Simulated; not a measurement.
Cell and atoms:

```
CELL_PARAMETERS angstrom
3.34016 0.00000 0.00000
-1.67008 2.89267 0.00000
0.00000 0.00000 11.70910
ATOMIC_POSITIONS crystal
Hf 0.66667 0.33333 0.89871
Hf 0.33333 0.66667 0.39871
Hf 0.66667 0.33333 0.60129
Hf 0.33333 0.66667 0.10129
S 0.00000 0.00000 0.75000
S 0.00000 0.00000 0.25000
```

What crystal do these data define?

The formula is Hf₂S. The lattice is primitive hexagonal and the space group P6_3/mmc (No. 194). Atoms per cell: 6 (4 Hf, 2 S). Around each Hf lie three Hf and three S (3.06 Å to Hf, 2.60 Å to S). The coordination shell of S holds six Hf in a trigonal prismatic arrangement at 2.60 Å. Some metal-metal contacts may not be counted. The bonds build a three-dimensional framework.

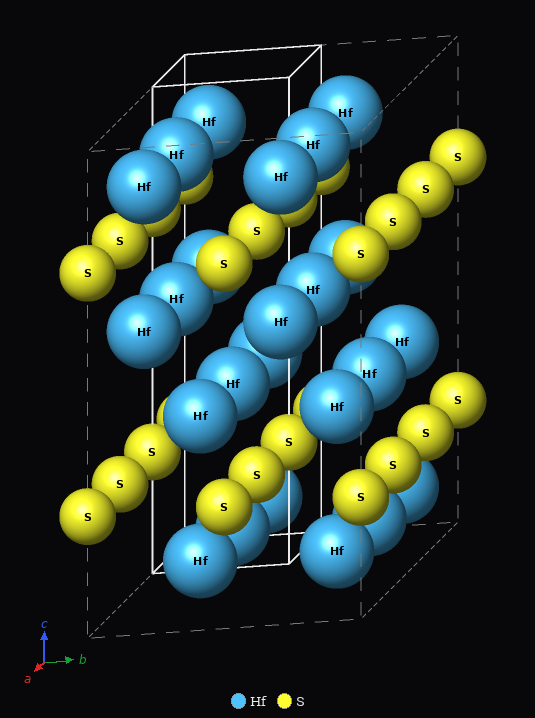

The figure gives a spheres-only picture of the atoms, viewed slightly off an axis. The picture spans 3×2×1 cells, one conventional unit cell being drawn with solid lines. Colours: hafnium blue, sulfur yellow.

Provenance: a structure listed in the Materials Project. The geometry is the end of a relaxation with DFT PBEsol, scalar-relativistic, plane waves, PAW.

A run of the PBEsol cell relaxation behind this (6 atoms in its input) took 1.7 min of wall time on 2 threads of Intel Xeon Platinum 8259CL (Skylake/Cascade Lake), with a peak memory of 0.74 GiB. The host was shared, and the program was a development build.
